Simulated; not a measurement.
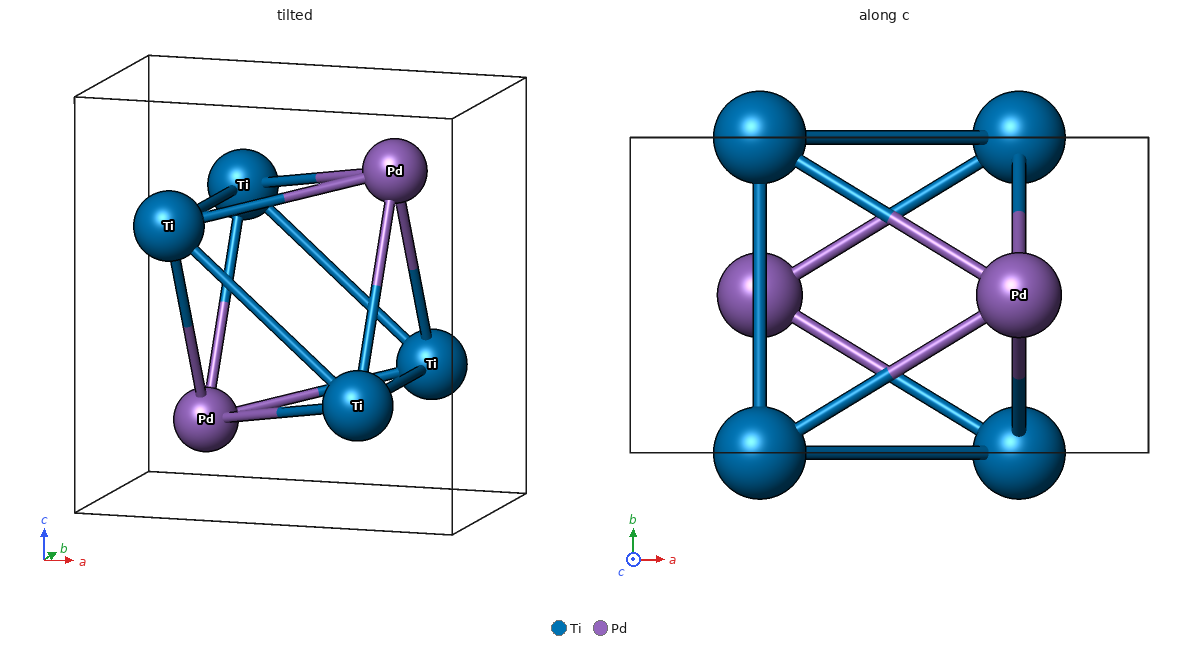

A ball-and-stick rendering, viewed slightly off an axis and along the c axis. Lines trace the edges of the conventional unit cell. Cell: a = 4.60 Å, b = 2.80 Å, c = 4.90 Å, α = 90.00°, β = 90.00°, γ = 90.00°.

Provenance: a structure listed in the Materials Project. Earlier steps of the study may have refined or changed the cell and positions. It was the input of a calculation with the program.

**What structure is drawn here?**

The stoichiometry is TiPd. The space group is Pmma (No. 51); the lattice is primitive orthorhombic. Cell content 2 Ti, 2 Pd; Z = 2. About every Ti there are eight Pd and four Ti (about 2.7 to 2.9 Å to Pd, 2.8 to 3.0 Å to Ti). Around each Pd lie eight Ti and four Pd (about 2.7 to 2.9 Å to Ti, 2.8 to 2.9 Å to Pd). The bonds build a three-dimensional framework.

Run with DFT PBE, scalar-relativistic, plane waves, PAW and these settings: plane-wave cutoff 420 eV, a 10×16×10 sampling of the Brillouin zone, Gaussian smearing of 0.1 eV, no spin polarisation.

**What is the electronic character?**

No gap: in this calculation bands cross the Fermi level.

**What net charge does each kind of atom have (Bader)?**

Ti +1.22 e; Pd -1.22 e.

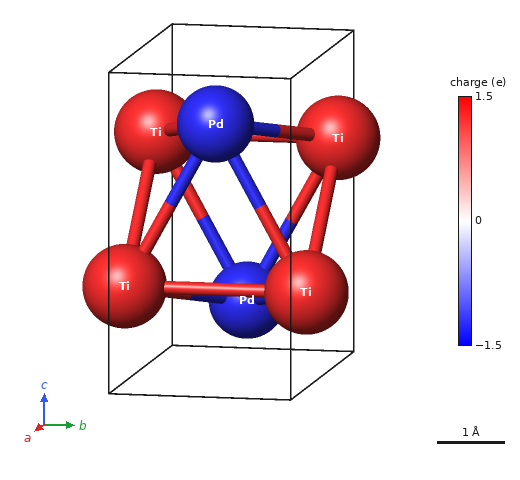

The atoms coloured by those charges. The run's cell of 4 atoms is drawn.

**Do the forces and the stress vanish for this geometry?**

Yes. All forces vanish to within 0.01 eV/Å. The pressure is 0.0 GPa, close to zero.

Time and hardware: the PBE single point behind this (4 atoms in its input) took 1.7 min on one thread (processor not recorded). The program was a development build.
